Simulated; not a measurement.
**Energy of YRh along a strain of the cell**

System: YRh (P4/mmm, 2 atoms in the cell).
Method: DFT PBEsol, scalar-relativistic, plane waves, PAW, no spin polarisation.

The 5 runs differ only in the geometry, by a strain of the cell at fixed fractional positions. Against run 3, the strain is εxx = η and εyy = η. The structure derives from an entry of the Crystallography Open Database.

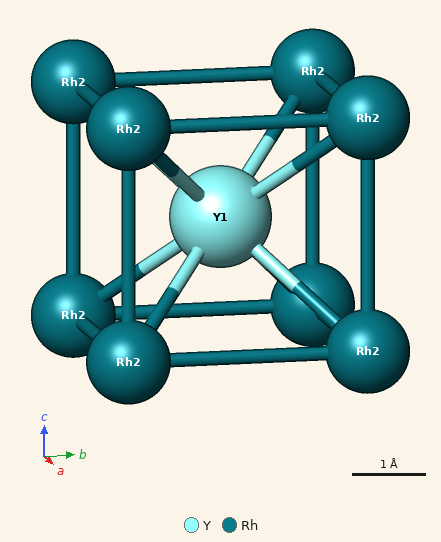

Figure 1. The structure of run 3 (ball-and-stick view of the cell of the calculation, seen slightly off an axis; atoms are numbered from 1 in the order of the input). An atom can appear more than once, as a periodic image.

### Input of run 3
```yaml
crystal:
  lattice:
    - [3.407, 0.0, 0.0]
    - [0.0, 3.407, 0.0]
    - [0.0, 0.0, 3.30479]
  atoms:
    - { symbol: "Y", position: [0.5, 0.5, 0.5] }
    - { symbol: Rh, position: [0.0, 0.0, 0.0] }
basis:
  ecutwfc: 420
kpoints:
  mp_grid: { grid: [14, 14, 14] }
hamiltonian:
  xc: pbesol
scf:
  occupations: { method: gaussian, width: 0.15 }
output:
  forces: true
  stress: true
  eigenvalues: true
```

Command:
```bash
dft run input.yaml --threads 1 --pin off --max-ram 2560MiB --backend cpu --events-out ev --progress --plain --runs-dir out
```

Run 2 differs from it as follows:
```diff
-    - [3.407, 0.0, 0.0]
-    - [0.0, 3.407, 0.0]
+    - [3.355895, 0.0, 0.0]
+    - [0.0, 3.355895, 0.0]
```

### Results, with one run withheld

```csv
run,strain parameter η (%),"free energy per atom, from the lowest run given (meV)",pressure (GPa)
1,−3.0000,35.98,9.93
2,−1.5000,?,?
3,0.0000,0.00,1.14
4,1.5000,5.36,−2.40
5,3.0000,24.70,−5.45
```

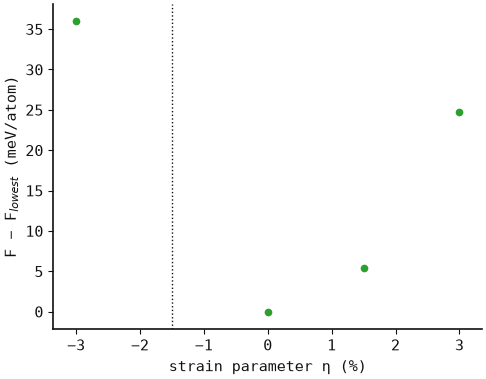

Figure 2. Free energy per atom of the runs given; the dotted line marks run 2.

What should run 2 give?

A quadratic polynomial in the coordinate, fitted to the 4 runs given, misses them by at most 0.35 meV per atom. With x = η − 0.3750, it reads F = 0.036136 + 0.65915 x + 3.3471 x² (meV per atom). At run 2 it gives 10.57 meV per atom, and the run itself gives 9.85. The fit has its minimum at η = 0.2765 %. The fit misses that run by 0.72 meV per atom.

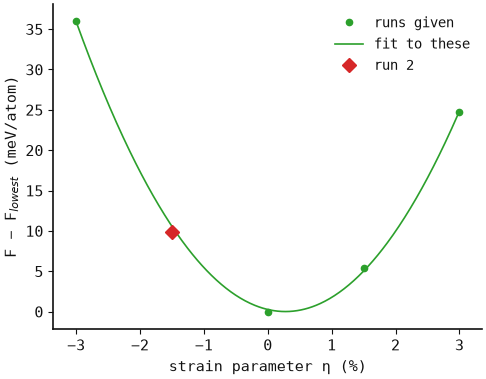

Figure 3. The fit and the withheld run.

### Output, shortened to warnings, some set-up lines, iterations and results (run 2)
```
Basis set: ecut = 420 eV, 739 PW (Γ), exchange–correlation on 48×48×48 points (8 copies of the dense FFT grid, shifted against one another)
Symmetry: 16 space group operations
k-points: 288 of 2744
Initial density: superposition of atomic densities (neutral atoms: chi_scale 0, normalization atom), corrected by the library's trained network
[...]
SCF iter   1: F=—  HF=-10135.412397 eV  |F-HF|=—  |Δ(HF+E_count)|=         —  Δρ=1.10e-2  dr2=6.22e-2  ethr=1.77e-3  ⟨swp⟩=4.1  Hψ=20954  notcnv=0
SCF iter   2: F=—  HF=-10135.408243 eV  |F-HF|=—  |Δ(HF+E_count)|=   4.15e-3  Δρ=6.31e-3  dr2=2.33e-2  ethr=2.22e-4  ⟨swp⟩=1.0  Hψ=7488  notcnv=0
SCF iter   3: F=—  HF=-10135.405273 eV  |F-HF|=—  |Δ(HF+E_count)|=   2.97e-3  Δρ=8.17e-4  dr2=2.22e-4  ethr=8.33e-5  ⟨swp⟩=1.8  Hψ=5436  notcnv=0
SCF iter   4: F=—  HF=-10135.405267 eV  |F-HF|=—  |Δ(HF+E_count)|=   6.00e-6  Δρ=1.85e-4  dr2=7.76e-6  ethr=7.95e-7  ⟨swp⟩=2.0  Hψ=6790  notcnv=0
SCF iter   5: F=—  HF=-10135.405279 eV  |F-HF|=—  |Δ(HF+E_count)|=   1.22e-5  Δρ=2.20e-5  dr2=8.58e-8  ethr=2.77e-8  ⟨swp⟩=2.4  Hψ=8017  notcnv=0
SCF iter   6: F=-10135.405279 eV  HF=-10135.405279 eV  |F-HF|=1.43e-9  |Δ(HF+E_count)|=   1.75e-8  Δρ=3.63e-6  dr2=2.69e-9  ethr=3.06e-10  ⟨swp⟩=2.2  Hψ=19813  notcnv=0
SCF 1 converged in 6 iterations: F = -10135.405279 eV  dr2 = 2.69e-9
SCF converged after 6 iterations
Free energy (F): -10135.405279 eV
Harris-Foulkes:  -10135.405279 eV  (|F-HF|=1.43e-9)
Internal energy: -10135.392664 eV  (E = F + TS)
E sigma→0 (E₀):  -10135.398971 eV
Entropy (-TS):   -0.012615 eV (-6.308 meV/atom)
Fermi energy:    16.663455 eV
--- Per-component energies (eV) ---
  E_band       = -211.668026
  E_kinetic    = 885.197920
  E_local      = -2466.804298  (includes V_loc(G=0)·N_el)
  E_nonlocal   = 411.220611
  E_hartree    = 883.615235
  E_xc         = -394.709443
  E_vxc        = -479.292525  (∫ρ·V_xc dr)
  E_paw        = -6299.049864  (= ΣΔE_a)
  E_vpaw       = -329.222012  (= ΣTr[D̂ρ^β])
  E_aug_tail   = 0.000856  (compensation charges beyond the density's cutoff)
  E_ewald      = -3155.288653
  E_core_change = 0.424972  (= ΣΔE_core)
  E_smearing   = -0.012615  (= −TS)
  E_closure    = -0.000000  (closes the sum)
  Σ components = -10135.405279   (vs F -10135.405279, Δ=0.00e0)
--- Forces (eV/Å), atoms counted from 1 ---
  atom   1  Y      0.00000000     0.00000000     0.00000000
  atom   2  Rh     0.00000000     0.00000000     0.00000000
  max |Σ_I F_I| component: 9.47e-30 eV/Å
--- Stress (GPa, compression-positive) ---
        5.040195       0.000000       0.000000
        0.000000       5.040195       0.000000
        0.000000       0.000000       5.599128
  P = ⅓ Tr σ = 5.2265 GPa (52.265 kbar)
```

Time and hardware: 5 timed runs behind this (PBEsol single point; inputs of 2 atoms) took 2.8 to 6.6 s of wall time each (median 6.3 s), on one thread of Arm Neoverse V2. The hosts were shared with other jobs. The program was a development build.
